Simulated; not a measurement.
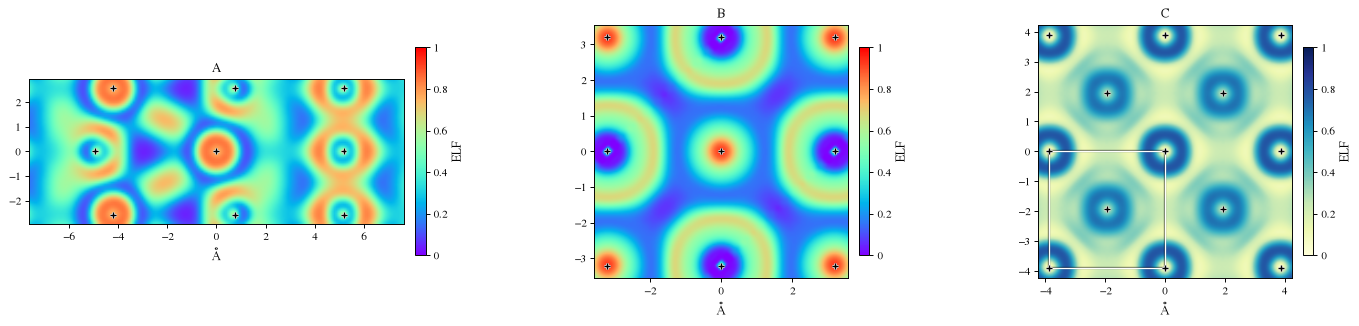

The ELF of 3 systems, each on a plane through atoms (crosses mark nuclei in the plane).

Level of theory: DFT PBE, spin-orbit coupling, plane waves, PAW.

System 1: NbIr3, the (010) plane of the conventional cell. Space group Pm-3m; started from the NbIr3 prototype; computed pressure about 8 GPa in this cell.

```xyz
4
Lattice="3.8900 0.0000 0.0000 0.0000 3.8900 0.0000 0.0000 0.0000 3.8900" Properties=species:S:1:pos:R:3 pbc="T T T"
Nb    0.0000    0.0000    0.0000
Ir    0.0000    1.9450    1.9450
Ir    1.9450    0.0000    1.9450
Ir    1.9450    1.9450    0.0000
```

System 2: HfSi2, the (101) plane of the conventional cell. Space group Cmcm; started from the ZrSi2 prototype.

```
Hf Si
1.0
     3.66116    0.00000    0.00000
     0.00000   14.54019    0.00000
     0.00000    0.00000    3.65926
Hf Si
4 8
Cartesian
  0.0000 5.7395 0.9148
  1.8306 13.0095 0.9148
  0.0000 8.8007 2.7444
  1.8306 1.5306 2.7444
  0.0000 0.7892 0.9148
  1.8306 8.0593 0.9148
  0.0000 13.7510 2.7444
  1.8306 6.4809 2.7444
  0.0000 10.9028 0.9148
  1.8306 3.6327 0.9148
  0.0000 3.6374 2.7444
  1.8306 10.9075 2.7444
```

System 3: CdTe, the (001) plane of the conventional cell. Space group Fm-3m; started from the rocksalt prototype; computed pressure about −4 GPa in this cell.

```
CELL_PARAMETERS angstrom
6.41000 0.00000 0.00000
0.00000 6.41000 0.00000
0.00000 0.00000 6.41000
ATOMIC_POSITIONS crystal
Cd 0.50000 0.00000 0.00000
Cd 0.00000 0.50000 0.00000
Cd 0.00000 0.00000 0.50000
Cd 0.50000 0.50000 0.50000
Te 0.00000 0.00000 0.00000
Te 0.50000 0.50000 0.00000
Te 0.50000 0.00000 0.50000
Te 0.00000 0.50000 0.50000
```

Question: Match each panel to its system.

Answer: Panel A is system 2, HfSi2: the plane holds Hf and Si. Hf–Si (2.69 Å): the ELF peaks at about 0.80 in the valence shell of Si, 0.9 Å from its nucleus, and is about 0.35 at the midpoint. Panel B is system 3, CdTe: the plane holds Cd and Te. Cd–Te (3.20 Å): the ELF peaks at about 0.70 in the valence shell of Te, 1.3 Å from its nucleus, and drops to about 0.15 between the two atoms. Panel C is system 1, NbIr3: the plane holds Nb and Ir. Nb–Ir (2.75 Å): the ELF is about 0.35 at the midpoint.

Time and hardware: 3 timed runs behind this (PBE single point with spin-orbit coupling; inputs of 2 to 6 atoms) took 18 to 92 s of wall time each, on 4 to 8 threads of various Arm Neoverse and Intel Xeon processors. Launch command of the longest: `dft run input.yaml --threads 8 --pin off --max-ram 15360MiB --backend cpu --events-out ev --progress --plain --runs-dir out`. The hosts were shared, so the times are rough. The program was a development build.
